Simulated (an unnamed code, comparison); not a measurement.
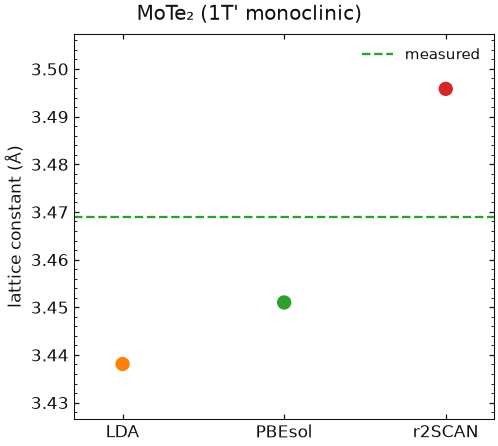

The plot gives the computed lattice constant b (P2_1/m, standard setting) by several levels of theory beside the measured value for MoTe₂ (1T' monoclinic), space group P2_1/m (No. 11).

Calculation (unnamed code): density functional and related methods for the ideal system with static nuclei, beside a published experiment.

measurement temperature 300 K.

The measurement: single-crystal X-ray diffraction; crystal grown by chemical vapour transport, quenched.

Settings: LDA: 420 eV, k mesh 6×10×4, own relaxed cell; PBEsol: 420 eV, k mesh 6×10×4, own relaxed cell; r2SCAN: 500 eV, k mesh 6×10×4, own relaxed cell.

> What is the measured value?

The measured value is 3.469 Å.

> Which level comes nearest, and how far is each from the measurement?

Nearest: PBEsol. From nearest to farthest: PBEsol 3.451 (−0.5 %); r2SCAN 3.496 (+0.8 %); LDA 3.438 (−0.9 %) (values in Å).

Keep in mind: about the measurement: room-temperature cell of quenched high-temperature phase; semimetal with high carrier density; about the measurement and the calculation: same unique-axis cell edge, along the Mo zigzag chains; measured at 300 K, computed with static nuclei.

Notes kept with the whole set of runs made for this paper; some concern runs or levels that aren't shown here:
- Cells, moduli and phonons were computed without spin-orbit coupling.
- Plain PBE (with or without D3, U or spin-orbit coupling) is not among the levels shown.

Wall-clock times with 12 atoms in the input, where recorded: LDA single point, 11 s; r2SCAN single point, 12 s; PBEsol single point, 15 s; PBEsol cell relaxation, 5.2 min; LDA cell relaxation, 5.4 min; r2SCAN cell relaxation (2 runs), 1.8 to 9.5 min each. They ran on 8 threads of AMD EPYC 7R43 (Zen 3) or Intel Xeon at 2.5 GHz (Skylake/Cascade Lake). The times give a sense of scale, and aren't a controlled comparison. The hosts were shared, so the times are rough. The unnamed code was a development build.
